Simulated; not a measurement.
# Calculations on Al

**1. Relaxation**

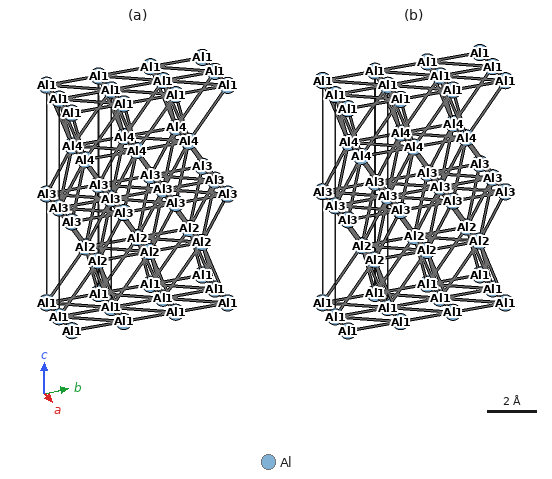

The structure of crystalline Al (set up in P6_3/mmc) before (left) and after (right) a relaxation, at one scale.

A ball-and-stick model of the cell of the calculation, repeated 2 × 3 × 1 with one cell outlined, seen slightly off an axis.

These are results of an electronic-structure code, DFT PBE, scalar-relativistic, plane waves, PAW, not measurements. Settings: plane-wave cutoff 420 eV; k-point mesh 18 × 18 × 6; occupations gaussian; smearing width 0.1 eV; no spin polarisation; cell and atoms relaxed; force threshold 0.005 eV/Å; at most 80 steps.

> Summarise the run.

Over 4 accepted moves (6 points after the start) the energy falls by 7.2 meV per atom. All forces vanish by symmetry, so only the cell relaxes. The pressure goes from 3.42 to 0.00 GPa. At 2 points the geometry stayed and the basis and grid were re-selected for the new cell (energy shift of 0.4 meV per atom at most each time). The atoms keep their places relative to the cell (all moves are under 0.005 Å). The drawn cell changes as follows: a = b 2.827 → 2.854 Å (+1.0 %), c 9.186 → 9.383 Å (+2.1 %); the volume changes by +4.1 %. Near-neighbour distances that change, for instance: Al1–Al2 2.817 → 2.867 Å, Al1–Al1 2.827 → 2.854 Å. The space group stays P6_3/mmc (No. 194). Cost: 42 s on 1 thread of Oxide Virtual Turin-like Processor (Zen 5), with other jobs on the host, peak memory 0.47 GiB.

**2. Relaxation**

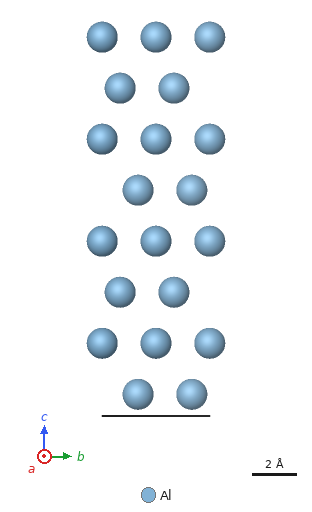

A slab of composition Al (cut from the P6_3/mmc phase), before the relaxation. A spheres-only model of the 2 × 2 repeat of the cell, outlined in the plane, without the vacuum, seen along the a axis.

Case: (0 0 1) slab, atoms relaxed. The slab is the (0 0 1) face of Al.

Computed with DFT PBE, scalar-relativistic, plane waves, PAW.

Input
```yaml
crystal:
  lattice:
    - [2.854322333, 0.0, 0.0]
    - [-1.4271611665, 2.4719156509, 0.0]
    - [0.0, 0.0, 31.4205870243]
  atoms:
    - { symbol: Al, position: [0.3333333333, 0.6666666667, 0.2386970044] }
    - { symbol: Al, position: [0.0, 0.0, 0.3133550032] }
    - { symbol: Al, position: [0.6666666667, 0.3333333333, 0.3880130019] }
    - { symbol: Al, position: [0.0, 0.0, 0.4626710006] }
    - { symbol: Al, position: [0.3333333333, 0.6666666667, 0.5373289994] }
    - { symbol: Al, position: [0.0, 0.0, 0.6119869981] }
    - { symbol: Al, position: [0.6666666667, 0.3333333333, 0.6866449968] }
    - { symbol: Al, position: [0.0, 0.0, 0.7613029956] }
basis:
  ecutwfc: 420
kpoints:
  mp_grid: { grid: [12, 12, 1] }
hamiltonian:
  xc: pbe
scf:
  occupations: { method: gaussian, width: 0.1 }
output:
  forces: true
  eigenvalues: true
  write_density: true
  write_potential: true
  elf: true
  volumetric_format: npy
relax:
  adjacent_minimum: "off"
  f_tol: 0.02
  max_steps: 60
efield:
  axis: 3
  dipole_correction: true
  ramp_width: 0.04
```

Run as
```bash
dft run input.yaml --threads 1 --pin off --max-ram 2560MiB --backend cpu --events-out ev --progress --plain --runs-dir out
```

Question: Where does the relaxation end?

Answer: The energy falls by 4.4 meV per cell of the calculation in 2 geometry steps. Largest force component: 0.12 eV/Å at the start, 0.0045 eV/Å at the end. The largest move relative to the structure's centre is that of Al8, 0.054 Å along the normal (+c). The lattice vectors keep their values. Some distances before and after: Al7–Al8 2.867 → 2.906 Å, Al4–Al5 2.867 → 2.851 Å, Al1–Al2 2.867 → 2.879 Å, Al2–Al3 2.867 → 2.875 Å. Cost: 38 s on 1 thread of Oxide Virtual Turin-like Processor (Zen 5) (shared host), peak memory 0.45 GiB.

Step by step:

```csv
step,"E − E(0), meV/atom","largest force component, eV/Å"
0,0.00,0.1230
1,-0.49,0.0381
2,-0.55,0.0045
```

The end point in the same view:

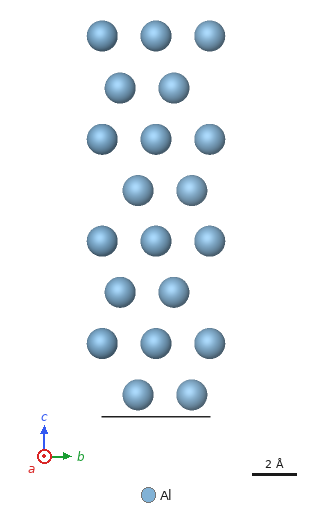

**3. A change**

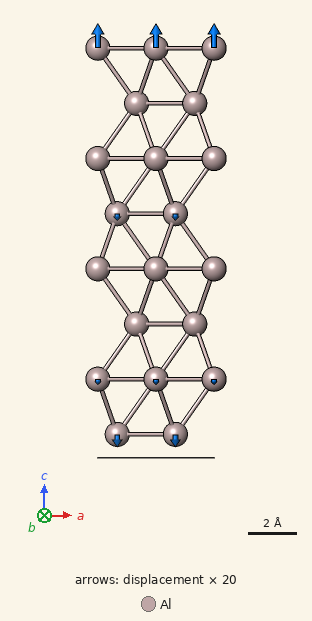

A (0 0 1) slab of Al as cut from the relaxed bulk. The blue arrows show how the atoms are displaced, magnified 20 times. A ball-and-stick model of the 2 × 3 repeat of the cell, outlined in the plane, without the vacuum, seen along the b axis.

All numbers below come from DFT PBE, scalar-relativistic, plane waves, PAW. Settings: plane-wave cutoff 420 eV; occupations gaussian; smearing width 0.1 eV; no spin polarisation. The k-mesh is chosen for each cell (12×12×4, 12×12×1).

Q: What was done to the structure, and with what result?

A: The atoms of the slab are relaxed at the bulk's in-plane cell. The surface energy (mean of the two faces) falls from 0.76 to 0.76 J/m². The top spacing, between the Al and Al planes, goes from 2.35 to 2.39 Å (+2.1 %), the bottom one (Al to Al) from 2.35 to 2.36 Å (+0.7 %). The cell doesn't change. The largest move relative to the structure's centre is that of an Al atom, 0.054 Å along the normal (+c). Some distances before and after: Al–Al 2.867 → 2.851 to 2.906 Å.
